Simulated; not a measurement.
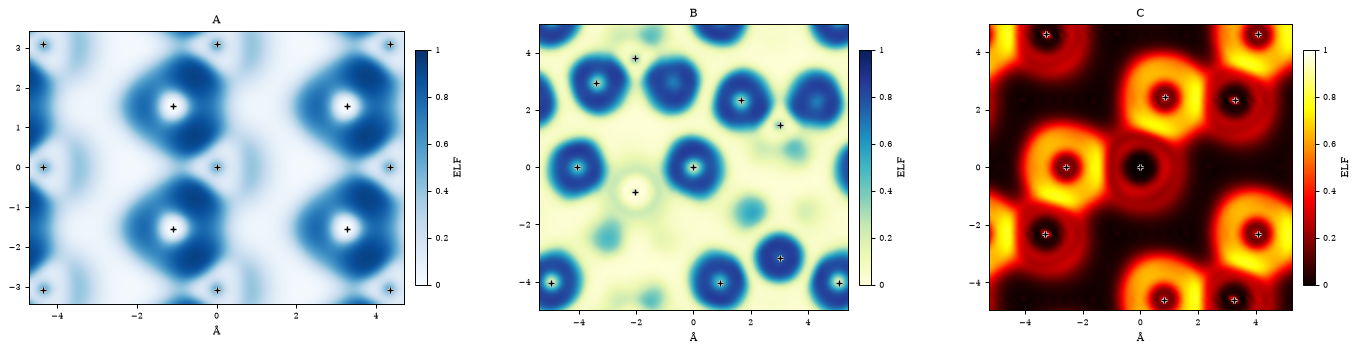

The ELF of 3 systems, each on a plane through atoms (crosses mark nuclei in the plane).

Theory: DFT PBEsol, scalar-relativistic, plane waves, PAW.

System 1: Hf$_{5}$Si$_{6}$GeO$_{24}$ (cell with a defect), the (110) plane of the calculation cell. 

System 2: SiC, the (101) plane of the conventional cell. Space group F-43m; a structure from a database of computed crystals, not necessarily the ambient phase.

```
Si C
1.0
     4.35679    0.00000    0.00000
     0.00000    0.00000   -4.35679
     0.00000    4.35679    0.00000
Si C
4 4
Direct
  0.25000 0.75000 0.25000
  0.75000 0.75000 0.75000
  0.75000 0.25000 0.25000
  0.25000 0.25000 0.75000
  0.50000 0.50000 0.00000
  0.00000 0.50000 0.50000
  0.00000 0.00000 0.00000
  0.50000 0.00000 0.50000
```

System 3: InGa$_{15}$As$_{16}$ (cell with a defect), the (011̄) plane of the calculation cell. 

```yaml
crystal:
  lattice:
    - [5.65786, -5.65786, 5.65786]
    - [-5.65786, -5.65786, -5.65786]
    - [5.65786, 5.65786, -5.65786]
  atoms:
    - { symbol: In, position: [0.25000, 0.25000, 0.50000] }
    - { symbol: Ga, position: [0.50189, 0.25000, 0.24777] }
    - { symbol: Ga, position: [0.50189, 0.99777, 0.50000] }
    - { symbol: Ga, position: [0.75000, 0.25000, 0.00000] }
    - { symbol: Ga, position: [0.74588, 0.99811, 0.24811] }
    - { symbol: Ga, position: [0.75000, 0.75000, 0.50000] }
    - { symbol: Ga, position: [0.99777, 0.25000, 0.75189] }
    - { symbol: Ga, position: [0.99811, 0.99811, 0.99588] }
    - { symbol: Ga, position: [0.99811, 0.74588, 0.24811] }
    - { symbol: Ga, position: [0.99777, 0.50189, 0.50000] }
    - { symbol: Ga, position: [0.25000, 0.99777, 0.75189] }
    - { symbol: Ga, position: [0.25000, 0.75000, 0.00000] }
    - { symbol: Ga, position: [0.25000, 0.50189, 0.24777] }
    - { symbol: Ga, position: [0.50223, 0.75412, 0.75223] }
    - { symbol: Ga, position: [0.50223, 0.50223, 0.00412] }
    - { symbol: Ga, position: [0.75412, 0.50223, 0.75223] }
    - { symbol: As, position: [0.51333, 0.51333, 0.76333] }
    - { symbol: As, position: [0.74862, 0.50080, 0.50000] }
    - { symbol: As, position: [0.74862, 0.25000, 0.75080] }
    - { symbol: As, position: [0.99920, 0.49783, 0.24920] }
    - { symbol: As, position: [0.98667, 0.25000, 0.50000] }
    - { symbol: As, position: [0.99920, 0.99920, 0.74783] }
    - { symbol: As, position: [0.25000, 0.50080, 0.99862] }
    - { symbol: As, position: [0.25000, 0.25000, 0.23667] }
    - { symbol: As, position: [0.25000, 0.98667, 0.50000] }
    - { symbol: As, position: [0.25000, 0.74862, 0.75080] }
    - { symbol: As, position: [0.50080, 0.25000, 0.99862] }
    - { symbol: As, position: [0.49783, 0.99920, 0.24920] }
    - { symbol: As, position: [0.50080, 0.74862, 0.50000] }
    - { symbol: As, position: [0.75138, 0.00217, 0.00138] }
    - { symbol: As, position: [0.75138, 0.75138, 0.25217] }
    - { symbol: As, position: [0.00217, 0.75138, 0.00138] }
```

> Match each panel to its system.

Panel A is system 2, SiC: the plane holds Si and C. Si–C (1.89 Å): the ELF peaks at about 0.95 between the atoms (a shared electron pair). Panel B is system 1, Hf$_{5}$Si$_{6}$GeO$_{24}$: the plane holds Ge, Hf, Si and O. Si–O (1.63 Å): the ELF peaks at about 0.85 between the atoms; a polar covalent bond. Panel C is system 3, InGa$_{15}$As$_{16}$: the plane holds In, Ga and As. Ga–As (2.43 Å): the ELF peaks at about 0.75 between the atoms: localised, covalent bonding.

Wall-clock times: PBEsol cell relaxation (2 atoms), 0.97 s; PBEsol relaxation (2 runs, 32 to 36 atoms), 18 to 49 s each. They ran on 8 threads of Arm Neoverse V1 or Arm Neoverse V2. Launch command: `dft run input.yaml --threads 8 --pin off --max-ram 16384MiB --backend cpu --events-out ev --progress --plain --runs-dir out`. The times give a sense of scale, and aren't a controlled comparison. The hosts were shared, and the program was a development build.
